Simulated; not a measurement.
**A series of single points on Al**

System: Al (I4/mmm, 1 atom in the cell).
Method: DFT r2SCAN, scalar-relativistic, plane waves, PAW, no spin polarisation.

The 5 runs differ only in the geometry, by a strain of the cell at fixed fractional positions. Against run 3, the strain is εxx = η and εyy = η. The structure derives from a Materials Project entry.

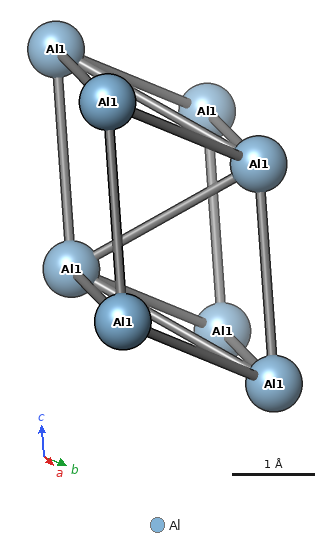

Figure 1. The structure of run 3 (ball-and-stick view of the cell of the calculation, seen slightly off an axis; atoms are numbered from 1 in the order of the input). An atom can appear more than once, as a periodic image.

**Input of run 3**
```yaml
crystal:
  lattice:
    - [-1.5943685756, 1.5943685756, 1.4668190896]
    - [1.5943685756, -1.5943685756, 1.4668190896]
    - [1.5943685756, 1.5943685756, -1.4668190896]
  atoms:
    - { symbol: Al, position: [0.0, 0.0, 0.0] }
basis:
  ecutwfc: 500
kpoints:
  mp_grid: { grid: [26, 26, 26] }
hamiltonian:
  xc: r2scan
scf:
  occupations: { method: gaussian, width: 0.15 }
output:
  forces: true
  stress: true
  eigenvalues: true
```

Command:
```bash
dft run input.yaml --threads 2 --pin off --max-ram 5120MiB --backend cpu --events-out ev --progress --plain --runs-dir out
```

Run 2 differs from it as follows:
```diff
-    - [-1.5943685756, 1.5943685756, 1.4668190896]
-    - [1.5943685756, -1.5943685756, 1.4668190896]
-    - [1.5943685756, 1.5943685756, -1.4668190896]
+    - [-1.5305938326, 1.5305938326, 1.4668190896]
+    - [1.5305938326, -1.5305938326, 1.4668190896]
+    - [1.5305938326, 1.5305938326, -1.4668190896]
```

**Results, with one run withheld**

| run | strain parameter η (%) | free energy per atom, from the lowest run given (meV) | pressure (GPa) |
| --- | --- | --- | --- |
| 1 | −8.0000 | 325.90 | 34.86 |
| 2 | −4.0000 | ? | ? |
| 3 | 0.0000 | 36.46 | 8.31 |
| 4 | 4.0000 | 0.00 | 0.50 |
| 5 | 8.0000 | 13.15 | −4.86 |

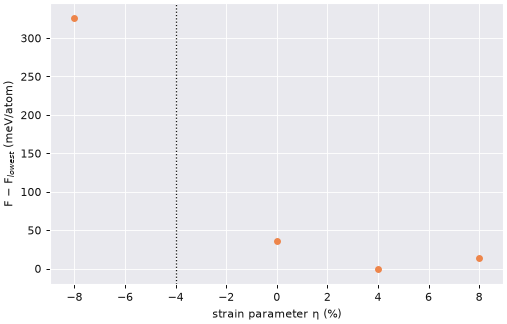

Figure 2. Free energy per atom of the runs given; the dotted line marks run 2.

Fit the runs given and predict run 2.

A quadratic polynomial in the coordinate, fitted to the 4 runs given, misses them by at most 4.92 meV per atom. With x = η − 1.0000, it reads F = 22.79 − 15.331 x + 2.0311 x² (meV per atom). At run 2 it gives 150.22 meV per atom, and the run itself gives 138.64. The fit has its minimum at η = 4.7741 %.

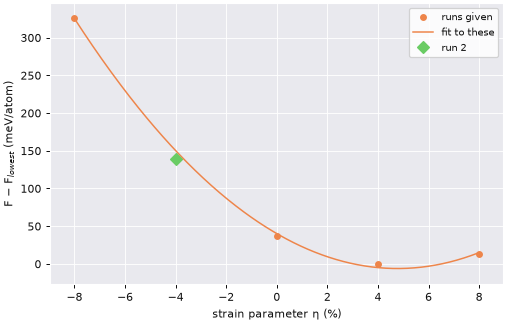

Figure 3. The fit and the withheld run.

**Output, shortened to warnings, some set-up lines, iterations and results (run 2)**
```
Basis set: ecut = 500 eV, 353 PW (Γ), exchange–correlation on 80×80×80 points (64 copies of the dense FFT grid, shifted against one another)
Symmetry: 16 space group operations
k-points: 1330 of 17576
Initial density: superposition of atomic densities (neutral atoms: chi_scale 0, normalization atom), corrected by the library's trained network
[...]
SCF iter   1: F=—  HF=-540.168994 eV  |F-HF|=—  |Δ(HF+E_count)|=         —  Δρ=3.25e-3  dr2=1.42e-3  dr2_τ=8.34e-3  ethr=1.77e-3  ⟨swp⟩=4.7  Hψ=69294  notcnv=0
SCF iter   2: F=—  HF=-540.173872 eV  |F-HF|=—  |Δ(HF+E_count)|=   4.88e-3  Δρ=2.55e-3  dr2=8.55e-4  dr2_τ=3.39e-6  ethr=4.72e-5  ⟨swp⟩=2.0  Hψ=23338  notcnv=0  defer=199
SCF iter   3: F=—  HF=-540.173672 eV  |F-HF|=—  |Δ(HF+E_count)|=   2.00e-4  Δρ=1.35e-3  dr2=2.23e-4  dr2_τ=8.69e-7  ethr=2.85e-5  ⟨swp⟩=1.1  Hψ=7545  notcnv=0  defer=198
SCF iter   4: F=—  HF=-540.173644 eV  |F-HF|=—  |Δ(HF+E_count)|=   2.80e-5  Δρ=5.32e-4  dr2=3.42e-5  dr2_τ=7.19e-8  ethr=7.44e-6  ⟨swp⟩=1.0  Hψ=7457  notcnv=0  defer=198
SCF iter   5: F=—  HF=-540.173640 eV  |F-HF|=—  |Δ(HF+E_count)|=   4.02e-6  Δρ=1.03e-4  dr2=1.26e-6  dr2_τ=1.95e-9  ethr=1.14e-6  ⟨swp⟩=1.0  Hψ=7457  notcnv=0  defer=198
SCF iter   6: F=-540.173640 eV  HF=-540.173640 eV  |F-HF|=1.18e-9  |Δ(HF+E_count)|=   1.34e-7  Δρ=9.49e-6  dr2=1.06e-8  dr2_τ=1.42e-11  ethr=3.33e-9  ⟨swp⟩=4.8  Hψ=37121  …
SCF 1 converged in 6 iterations: F = -540.173640 eV  dr2 = 1.06e-8
SCF converged after 6 iterations
Free energy (F): -540.173640 eV
Harris-Foulkes:  -540.173640 eV  (|F-HF|=1.18e-9)
Internal energy: -540.169782 eV  (E = F + TS)
E sigma→0 (E₀):  -540.171711 eV
Entropy (-TS):   -0.003858 eV (-3.858 meV/atom)
Fermi energy:    10.040711 eV
--- Per-component energies (eV) ---
  E_band       = 14.315235
  E_kinetic    = 26.004542
  E_local      = 13.098061  (includes V_loc(G=0)·N_el)
  E_nonlocal   = 10.177807
  E_hartree    = 0.157351
  E_xc         = -37.996309
  E_vxc        = -32.841195  (∫ρ·V_xc dr)
  E_paw        = -473.419350  (= ΣΔE_a)
  E_vpaw       = -3.700360  (= ΣTr[D̂ρ^β])
  E_aug_tail   = -0.000001  (compensation charges beyond the density's cutoff)
  E_vtau       = 1.261647  (kinetic-family band-sum trace: ∫τ·v_τ [+ j·A + Jᵃ·Aᵃ] dr)
  E_ewald      = -78.131775
  E_core_change = -0.060108  (= ΣΔE_core)
  E_smearing   = -0.003858  (= −TS)
  E_closure    = 0.000000  (closes the sum)
  Σ components = -540.173640   (vs F -540.173640, Δ=0.00e0)
--- Forces (eV/Å), atoms counted from 1 ---
  atom   1  Al     0.00000000     0.00000000     0.00000000
  max |Σ_I F_I| component: 8.09e-33 eV/Å
--- Stress (GPa, compression-positive) ---
       19.679368      -0.000000      -0.000000
       -0.000000      19.679368       0.000000
       -0.000000       0.000000      18.496138
  P = ⅓ Tr σ = 19.2850 GPa (192.850 kbar)
```

Run times: 5 timed runs behind this (r2SCAN single point) took 5.9 to 20 s of wall time each (median 18 s), on 2 threads of Intel Xeon at 2.5 GHz (Skylake/Cascade Lake). The hosts were shared, so the times are rough. The program was a development build.
